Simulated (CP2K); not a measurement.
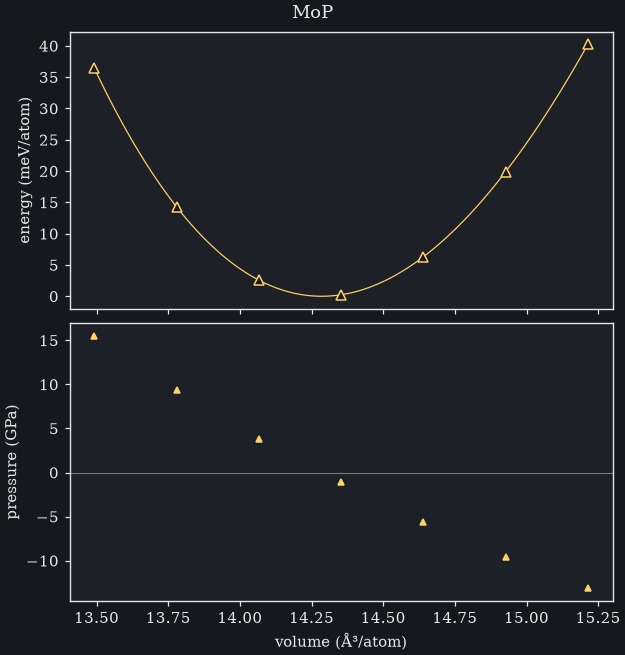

Energy and pressure against volume for MoP, space group P-6m2 (No. 187).

A third-order Birch–Murnaghan fit gives V0 = 14.29 Å³/atom, B0 = 239 GPa and B′ = 4.4. The energy is 36.42 meV/atom at volume 13.49 Å³/atom and 40.26 meV/atom at 15.21 Å³/atom; the lowest computed point is at volume 14.35 Å³/atom (0.24 meV/atom), in a single well. The pressure falls from 15.49 GPa at volume 13.49 Å³/atom to −13.11 GPa at 15.21 Å³/atom, and changes sign near 14.29 Å³/atom.

Calculation (CP2K 2026.2): DFT in Gaussian orbitals with a plane-wave density, no spin polarisation; energies at scaled volumes of the given cell, shape and fractions fixed, counted from the fit's minimum, third-order Birch-Murnaghan fit. Level: PBEsol.

k mesh 10×10×8; occupations Fermi–Dirac; smearing width 0.05 eV; potentials GTH PBE with UZH TZVP basis; density cutoff 6123 eV; program settings ngrids 5, basis sets Mo TZVP-MOLOPT-PBE-GTH-q14, basis sets P TZVP-MOLOPT-PBE-GTH-q5, cutoff ry 450 Ry, rel cutoff ry 60 Ry.

Cell as given: a = 3.223 Å, b = 3.223 Å, c = 3.191 Å, α = 90.00°, β = 90.00°, γ = 120.00°; 2 atoms.

Note: the atomic fractions, and in a volume scan the shape, are frozen while scaling, which makes layered, chain and framework solids too stiff.

Run time: the PBEsol equation of state behind this (2 atoms in its input) took 7.6 min of wall time on one thread of Intel Xeon 6975P-C (Granite Rapids). The host was shared with other jobs.
